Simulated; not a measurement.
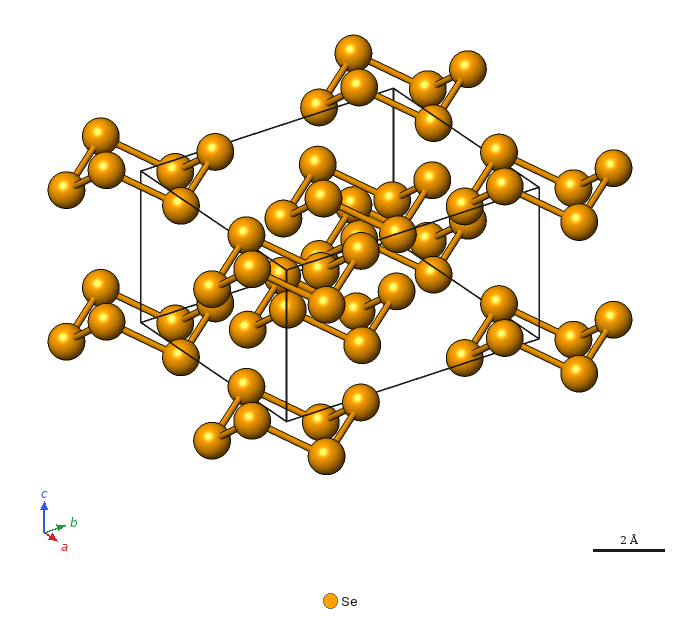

The structure as given in the input (ball-and-stick view of the cell 3 times as large as that of the calculation, set on its symmetry axes, seen slightly off an axis).

Run report: Se, band-structure calculation (part 1 of 2)

Se (R-3, 6 atoms in the cell), computed with DFT, PBE, PAW with the program's default frozen-core files, scalar-relativistic, no spin polarisation.

The structure derives from an entry of the Crystallography Open Database. It belongs to a series of runs on one base structure; here: PAW files in place of LAPW. Figures and captions count atoms from 1; the log counts them from 0 in places.

## Output
```
Engine: dft, x86_64-unknown-linux-gnu
Pseudopotentials: kind: paw
Pseudopotential: Se, paw, valence charge 16, recommended cutoff 420 eV (normal), Se.paw
Functional definition: PBE
  parameter kappa = 0.804
  parameter beta = 0.06672455060314922
  exchange = pbe_x(kappa = kappa, mu = beta*pi^2/3)
  correlation = pbe_c(beta = beta)
Crystal: 6 atoms, lattice volume = 165.053 Å³
Basis set: ecut = 420 eV, 3197 PW (Γ), exchange–correlation on 90×90×90 points (8 copies of the dense FFT grid, shifted against one another)
Bands: 58, of which v1, the nominal top of the filled ones, is band 48 counted from 1 (47 counted from 0)
Symmetry: 6 space group operations
Space group: R-3 (ITA 148), of the structure as read, at distance tolerance 5.5e-5 Å
k-points: 40 of 216
Non-local potential: Se, projectors of the file, l = 0: 2, l = 1: 2, l = 2: 3, l = 3: 1
PAW form: soft (Blöchl's): semilocal exchange-correlation on the pseudo side does not see the compensation charge
PAW one-centre angular grid: Se, 590 points (default); XC on 64 Gauss nodes
Initial density: superposition of atomic densities (neutral atoms: chi_scale 0, normalization atom), corrected by the library's trained network
Initial wavefunctions: pseudopotential atomic-orbital guess
Functional: x = pbe(κ = 0.804, μ = 0.2195149727645171), c = pbe(β = 0.06672455060314922)
SCF iter   1: F=—  HF=-32814.155263 eV  |F-HF|=—  |Δ(HF+E_count)|=         —  Δρ=1.99e-3  dr2=4.61e-3  ethr=1.77e-3  ⟨swp⟩=6.1  Hψ=8591  notcnv=0  defer=1
preconditioner: auto → Resta (q_TF=auto, 2.493 Å⁻¹)  ε∞=3.7  [insulator: Δε(μ)=1.198 eV  Ē_g=10.517 eV  σ=0.010 eV  W_gap=1.00  n_scr=42 (ndim 8)  ℏωp=17.3 eV  f_vac=0.093  D(μ)=0.00/eV (n_scr^D=0)  ε∞_Penn≈3.7]
SCF iter   2: F=—  HF=-32814.155627 eV  |F-HF|=—  |Δ(HF+E_count)|=   3.64e-4  Δρ=1.07e-3  dr2=1.14e-3  ethr=4.80e-6  ⟨swp⟩=2.0  Hψ=4720  notcnv=0  defer=160
SCF iter   3: F=—  HF=-32814.156503 eV  |F-HF|=—  |Δ(HF+E_count)|=   8.76e-4  Δρ=2.22e-4  dr2=6.22e-5  ethr=1.19e-6  ⟨swp⟩=3.0  Hψ=4320  notcnv=0  defer=160
SCF iter   4: F=—  HF=-32814.156547 eV  |F-HF|=—  |Δ(HF+E_count)|=   4.45e-5  Δρ=8.76e-5  dr2=1.47e-5  ethr=6.48e-8  ⟨swp⟩=2.0  Hψ=4080  notcnv=0  defer=160
SCF iter   5: F=—  HF=-32814.156570 eV  |F-HF|=—  |Δ(HF+E_count)|=   2.32e-5  Δρ=2.51e-5  dr2=1.69e-6  ethr=1.53e-8  ⟨swp⟩=2.0  Hψ=2880  notcnv=0  defer=160
SCF iter   6: F=-32814.156573 eV  HF=-32814.156573 eV  |F-HF|=1.27e-7  |Δ(HF+E_count)|=   2.36e-6  Δρ=6.45e-6  dr2=8.28e-8  ethr=1.04e-10  ⟨swp⟩=10.7  Hψ=16953  notcnv=0
SCF 1 converged in 6 iterations: F = -32814.156573 eV  dr2 = 8.28e-8
  greatest PAW one-centre occupation: 1.000 electrons in one spin orbital (limit 2), on the Se atom at site 5 (counted from 0), in its partial waves of l = 2
```

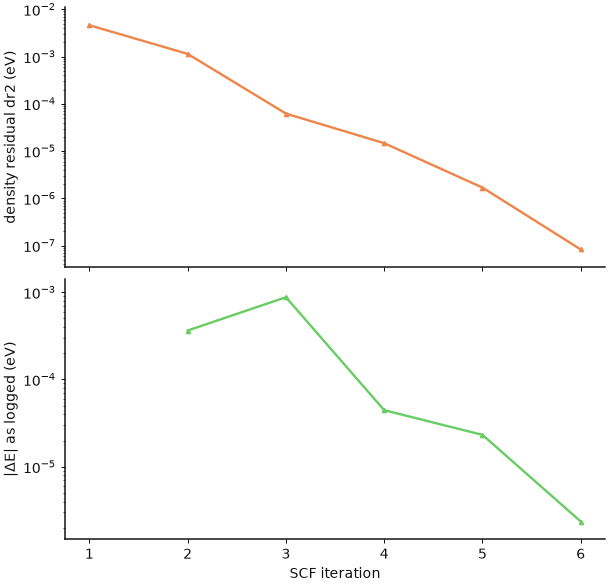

Convergence of the self-consistent field: density residual dr2 and size of the energy change against the SCF iteration. The residual falls at every step.

```
NSCF: frozen V_eff on 85 k-points
SCF converged after 6 iterations
Free energy (F): -32814.156573 eV
Harris-Foulkes:  -32814.156573 eV  (|F-HF|=1.27e-7)
Internal energy: -32814.156573 eV  (E = F + TS)
E sigma→0 (E₀):  -32814.156573 eV
Fermi energy:    7.131168 eV
--- Per-component energies (eV) ---
  E_band       = -2468.565545
  E_kinetic    = 705.261730
  E_local      = -15719.129908  (includes V_loc(G=0)·N_el)
  E_nonlocal   = -3566.726338
  E_hartree    = 7695.695976
  E_xc         = -622.263496
  E_vxc        = -584.857779  (∫ρ·V_xc dr)
  E_paw        = -11471.934485  (= ΣΔE_a)
  E_vpaw       = 1305.482824  (= ΣTr[D̂ρ^β])
  E_aug_tail   = -0.003589  (compensation charges beyond the density's cutoff)
  E_ewald      = -9835.056462
  E_smearing   = -0.000000  (= −TS)
  E_closure    = -0.000000  (closes the sum)
  Σ components = -32814.156573   (vs F -32814.156573, Δ=0.00e0)
--- Forces (eV/Å), atoms counted from 1 ---
  atom   1  Se     0.16633216     0.33498412     0.28326924
  atom   2  Se    -0.37327084    -0.02344418     0.28326924
  atom   3  Se     0.20693868    -0.31153994     0.28326924
  atom   4  Se    -0.16633216    -0.33498412    -0.28326924
  atom   5  Se     0.37327084     0.02344418    -0.28326924
  atom   6  Se    -0.20693868     0.31153994    -0.28326924
  max |Σ_I F_I| component: 5.55e-17 eV/Å
--- Stress (GPa, compression-positive) ---
        2.813668      -0.000001      -0.000000
        0.000001       2.813668       0.000000
       -0.000000       0.000000       2.438894
  P = ⅓ Tr σ = 2.6887 GPa (26.887 kbar)
--- PAW observables at the nuclei: V_zz in 10²¹ V/m², potentials from the cell's mean, atoms counted from 1 ---
  atom   1  Se V_zz =   -57.454794   η = 0.2861   by run symmetry: allowed
            electrostatic potential = -4707.497300 V   contact ρ = 262900.911846 e/Å³
  atom   2  Se V_zz =   -57.454794   η = 0.2861   by run symmetry: allowed
            electrostatic potential = -4707.497300 V   contact ρ = 262900.911846 e/Å³
  atom   3  Se V_zz =   -57.454794   η = 0.2861   by run symmetry: allowed
            electrostatic potential = -4707.497300 V   contact ρ = 262900.911844 e/Å³
  atom   4  Se V_zz =   -57.454794   η = 0.2861   by run symmetry: allowed
            electrostatic potential = -4707.497300 V   contact ρ = 262900.911846 e/Å³
  atom   5  Se V_zz =   -57.454794   η = 0.2861   by run symmetry: allowed
            electrostatic potential = -4707.497300 V   contact ρ = 262900.911846 e/Å³
  atom   6  Se V_zz =   -57.454794   η = 0.2861   by run symmetry: allowed
            electrostatic potential = -4707.497300 V   contact ρ = 262900.911844 e/Å³
--- Band table (eV; the first three rows and the last of 40) ---
  k-point 0: bands = ["-41.5841", "-41.5604", "-41.5604", "-41.5305", "-41.5293", "-41.5293", "-41.5118", "-41.5118", "-41.5085", "-41.4932", "-41.4932", "-41.4629", "-41.3197", "-41.3175", "-41.3175", "-41.3146", "-41.3146", "-41.3141", "-41.2724", "-41.2710", "-41.2710", "-41.2684", "-41.2684", "-41.2670", "-41.2382", "-41.2252", "-41.2252", "-41.2072", "-41.2072", "-41.1997", "-9.2452", "-7.5211", "-7.5211", "-5.2832", "-5.2832", "-3.6059", "0.9334", "1.6003", "2.1569", "2.1569", "3.8359", "3.8359", "4.4012", "5.2650", "5.7491", "5.7491", "5.8493", "5.8493", "8.2874", "8.2874", "9.1249", "9.3317", "9.3317", "9.5244", "12.8170", "13.0999", "13.0999", "13.4840"]
  k-point 1: bands = ["-41.5842", "-41.5603", "-41.5602", "-41.5305", "-41.5294", "-41.5293", "-41.5118", "-41.5118", "-41.5084", "-41.4933", "-41.4932", "-41.4628", "-41.3197", "-41.3176", "-41.3175", "-41.3146", "-41.3146", "-41.3140", "-41.2724", "-41.2711", "-41.2710", "-41.2684", "-41.2684", "-41.2670", "-41.2382", "-41.2252", "-41.2251", "-41.2072", "-41.2070", "-41.1999", "-9.1713", "-7.5719", "-7.5278", "-5.2888", "-5.1937", "-3.6367", "1.0469", "1.5314", "1.9024", "2.0391", "3.4982", "3.8278", "3.9978", "5.4596", "5.5798", "5.7585", "6.0541", "6.1486", "8.0479", "8.2502", "8.8399", "9.4141", "9.5164", "9.8783", "12.6853", "13.0721", "13.3716", "13.5524"]
  k-point 2: bands = ["-41.5844", "-41.5602", "-41.5598", "-41.5306", "-41.5294", "-41.5292", "-41.5119", "-41.5118", "-41.5084", "-41.4936", "-41.4933", "-41.4626", "-41.3197", "-41.3177", "-41.3175", "-41.3146", "-41.3146", "-41.3140", "-41.2724", "-41.2712", "-41.2711", "-41.2683", "-41.2683", "-41.2671", "-41.2382", "-41.2254", "-41.2249", "-41.2072", "-41.2068", "-41.2002", "-9.0039", "-7.6839", "-7.5424", "-5.2979", "-5.0091", "-3.7360", "1.1042", "1.3833", "1.8957", "2.0071", "2.7417", "3.5920", "3.6593", "5.1078", "5.5893", "5.7441", "6.1265", "6.1577", "8.2562", "8.3549", "8.6796", "9.5393", "9.6397", "10.1057", "13.0473", "13.2530", "13.7673", "14.0912"]
  k-point 39: bands = ["-41.5842", "-41.5601", "-41.5601", "-41.5304", "-41.5295", "-41.5295", "-41.5118", "-41.5118", "-41.5084", "-41.4932", "-41.4932", "-41.4631", "-41.3195", "-41.3177", "-41.3177", "-41.3146", "-41.3146", "-41.3139", "-41.2725", "-41.2710", "-41.2710", "-41.2683", "-41.2683", "-41.2671", "-41.2389", "-41.2246", "-41.2246", "-41.2069", "-41.2069", "-41.2007", "-8.7496", "-7.7520", "-7.7520", "-5.3426", "-5.3426", "-3.0663", "1.2065", "1.6102", "1.6102", "2.4990", "2.9678", "2.9678", "3.1959", "4.9970", "4.9970", "5.2381", "5.2381", "6.5412", "7.9756", "7.9756", "8.4099", "10.0905", "10.7740", "10.7740", "13.4843", "13.4843", "14.1563", "15.3014"]
--- Löwdin populations: 6 sites ---
  site symbol       q [e]
     0     Se     15.9464
     1     Se     15.9464
     2     Se     15.9464
     3     Se     15.9464
     4     Se     15.9464
     5     Se     15.9464
  spilling = 0.003353 (of n_electrons = 96.000000)
--- Bader charges: 6 sites ---
  site symbol  charge [e]  shift [e]
     0     Se      0.0000     0.0000
     1     Se      0.0000     0.0000
     2     Se      0.0000     0.0000
     3     Se      0.0000     0.0000
     4     Se      0.0000     0.0000
     5     Se      0.0000     0.0000
  estimated error of the sums over rays = 1.9e-4 e
```

## File bader_charges.tsv
```
# site	symbol	x_ang	y_ang	z_ang	partial_charge_e	electrons	volume_ang3	relative_density_drop	shared_charge_e	partial_wave_shift_e
# quadrature_error_electrons = 1.9e-4
0	Se	0.6712	-4.5696	2.0098	-0.00001	34.00001	27.51	-	-0.00001	0.00000
1	Se	3.6218	2.8661	2.0098	0.00000	34.00000	27.51	-	0.00000	0.00000
2	Se	-4.2930	1.7035	2.0098	0.00000	34.00000	27.51	-	0.00000	0.00000
3	Se	-0.6712	4.5696	2.4192	0.00000	34.00000	27.51	-	0.00000	0.00000
4	Se	-3.6218	-2.8661	2.4192	0.00000	34.00000	27.51	-	0.00000	0.00000
5	Se	4.2930	-1.7035	2.4192	0.00000	34.00000	27.51	-	0.00000	0.00000
```

## File dos.tsv
```
# E-E_F[eV]	g_bin_mean(E)[states/eV]	N(E)
# format = dft-dos/2
# fermi_ev = 7.131168
# fermi_mp_grid = 6 6 6
# fermi_mp_shift = 0 0 0
# g_bin_mean(E): the states in a bin one row spacing wide, centred on E, divided by that spacing. States that the method places at a single energy (under output.dos.method: tetrahedron, those of a tetrahedron whose four corners have one energy) are counted whole in the row whose bin holds that energy (on the edge of two bins, in the lower row). The sum of g_bin_mean over a run of rows, times the row spacing, is the number of states from half a spacing under the first of them to half a spacing over the last (a plain sum, not the trapezoid rule).
-14.000000	0.000000e0	6.600000e1
-13.800000	0.000000e0	6.600000e1
-13.600000	0.000000e0	6.600000e1
-13.400000	0.000000e0	6.600000e1
-13.200000	0.000000e0	6.600000e1
-13.000000	0.000000e0	6.600000e1
-12.800000	0.000000e0	6.600000e1
-12.600000	1.078196e0	6.600000e1
-12.400000	9.754766e0	6.756696e1
-12.200000	6.856769e0	6.878226e1
-12.000000	2.310269e0	6.999997e1
-11.800000	0.000000e0	7.000000e1
-11.600000	0.000000e0	7.000000e1
-11.400000	0.000000e0	7.000000e1
-11.200000	0.000000e0	7.000000e1
-11.000000	5.148340e-1	7.000053e1
-10.800000	2.814591e0	7.035459e1
-10.600000	3.734471e0	7.103906e1
-10.400000	2.614537e0	7.176376e1
-10.200000	3.215666e-1	7.200000e1
-10.000000	0.000000e0	7.200000e1
-9.800000	0.000000e0	7.200000e1
-9.600000	0.000000e0	7.200000e1
-9.400000	0.000000e0	7.200000e1
-9.200000	0.000000e0	7.200000e1
-9.000000	0.000000e0	7.200000e1
-8.800000	0.000000e0	7.200000e1
-8.600000	0.000000e0	7.200000e1
-8.400000	0.000000e0	7.200000e1
-8.200000	0.000000e0	7.200000e1
-8.000000	0.000000e0	7.200000e1
-7.800000	0.000000e0	7.200000e1
-7.600000	0.000000e0	7.200000e1
-7.400000	0.000000e0	7.200000e1
-7.200000	0.000000e0	7.200000e1
-7.000000	0.000000e0	7.200000e1
-6.800000	0.000000e0	7.200000e1
-6.600000	0.000000e0	7.200000e1
-6.400000	0.000000e0	7.200000e1
-6.200000	6.381066e-2	7.200000e1
-6.000000	8.568108e0	7.248148e1
-5.800000	3.595842e0	7.399676e1
-5.600000	4.573395e0	7.502807e1
-5.400000	4.218278e0	7.572204e1
-5.200000	4.867510e0	7.670052e1
-5.000000	5.147057e0	7.764732e1
-4.800000	6.354123e0	7.896117e1
-4.600000	3.184417e0	7.988720e1
-4.400000	3.200221e0	8.039164e1
-4.200000	3.585970e0	8.115669e1
-4.000000	3.204927e0	8.174034e1
-3.800000	5.159807e0	8.268879e1
-3.600000	5.246472e0	8.358325e1
-3.400000	4.600754e0	8.475005e1
-3.200000	2.013653e0	8.533187e1
-3.000000	1.782174e0	8.569425e1
-2.800000	6.334816e-1	8.599593e1
-2.600000	0.000000e0	8.600000e1
-2.400000	1.553108e0	8.607585e1
-2.200000	4.394956e0	8.662021e1
-2.000000	5.346157e0	8.772677e1
-1.800000	8.427044e0	8.906655e1
-1.600000	8.969726e0	9.078117e1
-1.400000	7.950724e0	9.263974e1
-1.200000	5.330113e0	9.384460e1
-1.000000	4.841163e0	9.495700e1
-0.800000	2.913713e0	9.573453e1
-0.600000	2.732955e-1	9.599995e1
-0.400000	0.000000e0	9.600000e1
-0.200000	0.000000e0	9.600000e1
0.000000	0.000000e0	9.600000e1
0.200000	0.000000e0	9.600000e1
0.400000	0.000000e0	9.600000e1
0.600000	4.008946e-1	9.600000e1
```

Timing: the run behind this (6 atoms in its input) needed 36 s of wall time on 2 threads of Intel Xeon 6975P-C (Granite Rapids), with a peak memory of 0.81 GiB. Command: `dft run input.yaml --threads 2 --pin off --max-ram 6144MiB --backend cpu --events-out ev --progress --plain --runs-dir out`. The host was shared, and the program was a development build.
